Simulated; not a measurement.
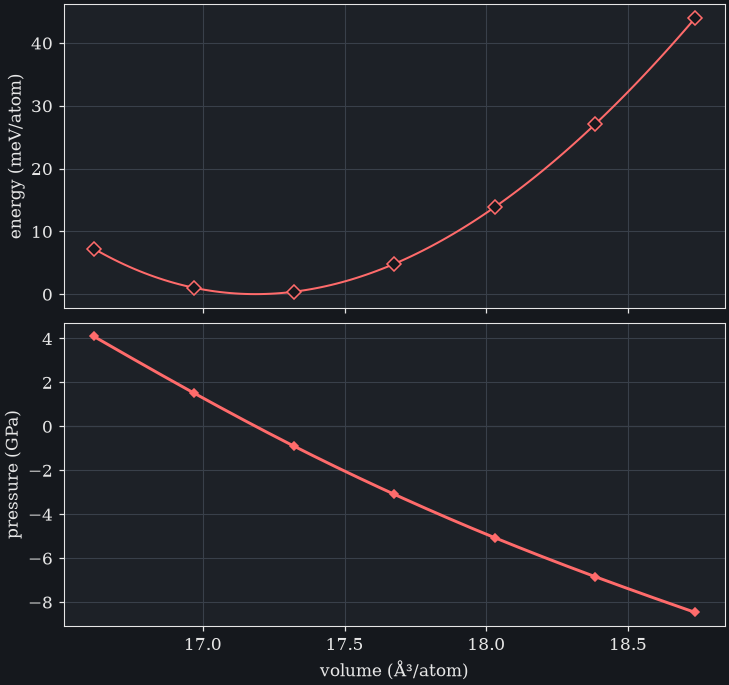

The picture above shows the energy and pressure against volume for Ti, space group Im-3m (No. 229).

Cell as given: a = 2.842 Å, b = 2.842 Å, c = 2.842 Å, α = 109.47°, β = 109.47°, γ = 109.47°; 1 atom.

Computed with an electronic-structure code: plane-wave DFT, no spin polarisation; energies at scaled volumes of the given cell, shape and fractions fixed, counted from the fit's minimum, third-order Birch-Murnaghan fit. Level: HSE06.

| setting | value |
| --- | --- |
| k mesh | 8×8×8 |
| occupations | Fermi–Dirac |
| smearing width | 0.05 eV |
| potentials | built-in PAW |
| wave cutoff | 420 eV |
| density cutoff | 1680 eV |

Give the values behind the plot as a table.

```tsv
volume (Å³/atom)	energy (meV/atom)	pressure (GPa)
16.62	7.22	4.09
16.97	1.04	1.51
17.32	0.37	-0.91
17.68	4.82	-3.10
18.03	13.86	-5.07
18.38	27.02	-6.84
18.74	43.93	-8.47
```

Note: coarse k mesh.

Cost: the HSE06 equation of state behind this took 3 min of wall time on 2 threads of AMD EPYC 7R13 (Zen 3). The host was shared, so the time is rough. The program was a development build.
